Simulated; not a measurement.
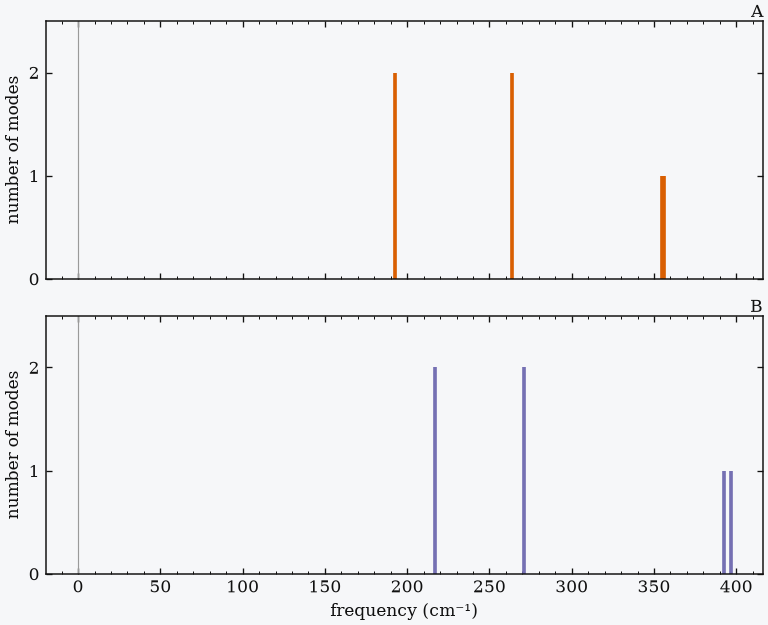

The figure compares two calculations of the zone-centre optical phonon frequencies (the three acoustic modes are left out). The first is for ZrS₂, space group P-3m1 (No. 164).

Cell as given: a = 3.361 Å, b = 3.361 Å, c = 5.149 Å, α = 90.00°, β = 90.00°, γ = 120.00°; 3 atoms.

Method: harmonic phonon frequencies at the zone centre with atoms at rest in the given cell, without the long-range term of polar modes, the three translations left out, imaginary frequencies are negative; plane waves with PAW datasets, Γ-centred k mesh. Level: LDA, no spin polarisation.

- wave cutoff: 420 eV
- k mesh: 12×12×8
- occupations: Fermi–Dirac
- smearing width: 0.15 eV
- pressure: 18 GPa
- phonon method: linear response

In the second, the cell is expanded by 11.2 % in volume, to 18.67 Å³/atom, with shape and atoms relaxed (pressure 7 GPa against 18).

> Which of A and B is the second calculation, and what did the change do?

A. The highest mode falls from 396.5 to 355.8 cm⁻¹ (−10 %) and the lowest optical mode falls from 217.1 to 192.7 cm⁻¹ (−11 %). The shift of the highest mode amounts to a Grüneisen parameter of 1.02.

For both, limits of the calculation: metal sensitive to the k mesh.

Cost: of two timed runs behind this (LDA phonon), the shorter needed 97 s of wall time and the longer 1.8 min, on one thread of Arm Neoverse V2. Launch command: `dft run input.yaml --threads 1 --pin off --max-ram 3072MiB --backend cpu --events-out ev --progress --plain --runs-dir out`. The hosts were shared, and the program was a development build.
